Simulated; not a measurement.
Consider CsH.

The calculation's input:

```
crystal:
  lattice:
    - [0.0, 3.188, 3.12424]
    - [3.188, 0.0, 3.12424]
    - [3.188, 3.188, 0.0]
  atoms:
    - { symbol: Cs, position: [0.0, 0.0, 0.0] }
    - { symbol: H, position: [0.5, 0.5, 0.5] }
kpoints:
  mp_grid: { grid: [8, 8, 8] }
scf:
  occupations: { method: fermi_dirac, width: 0.03 }
hamiltonian:
  xc: pbesol
  pseudopotentials: { kind: paw }
output:
  forces: true
  stress: true
  eigenvalues: true
  efg: { contact_densities: true }
  write_density: true
  write_potential: true
  elf: true
  volumetric_format: npy
```

Run with:

```sh
dft run input.yaml --threads 1 --pin off --max-ram 3072MiB --backend cpu --events-out ev --progress --plain --runs-dir out
```

Below, planes, directions and counts refer to the conventional cell (a = 4.51 Å, b = 4.51 Å, c = 6.25 Å, α = 90.00°, β = 90.00°, γ = 90.00°).

Space group I4/mmm; changed on purpose from its base cell (zz strain of -2 %, PAW files).

Method: DFT, PBEsol, PAW with the program's default frozen-core files, scalar-relativistic.

> What will maps of the valence pseudo-density and electron localisation function show?

Cs–H (3.12 Å): ρ at the midpoint is about 0.11 e/Å³; the ELF climbs to about 1 towards the hydrogen.

> Does the calculation make it a metal, or give it a gap?

It is gapped, with a Kohn–Sham gap of 2.1 eV on the k-point mesh (the band edges may lie off the mesh, which would make the gap smaller).

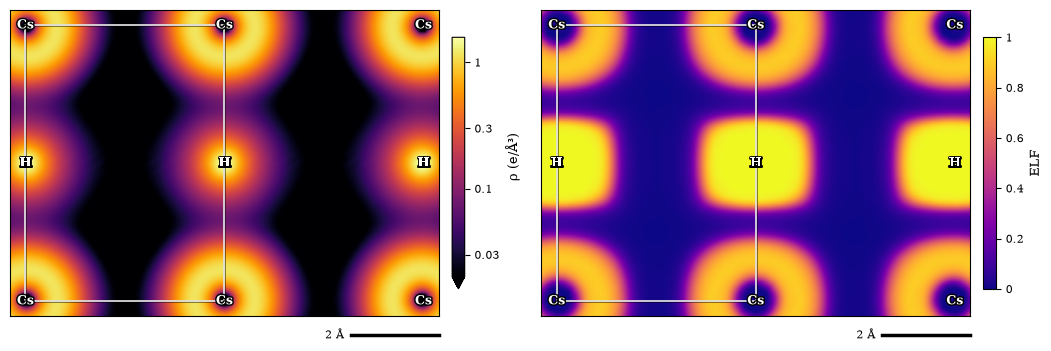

Computed valence pseudo-density and electron localisation function on the (100) plane of the conventional cell, in this order. 

In a PAW calculation such maps are meaningful between the atoms, not at the nuclei.

Timing: the run behind this (2 atoms in its input) took 2.4 s on one thread of Intel Xeon 6975P-C (Granite Rapids), with a peak memory of 0.43 GiB. The host was shared, and the program was a development build.
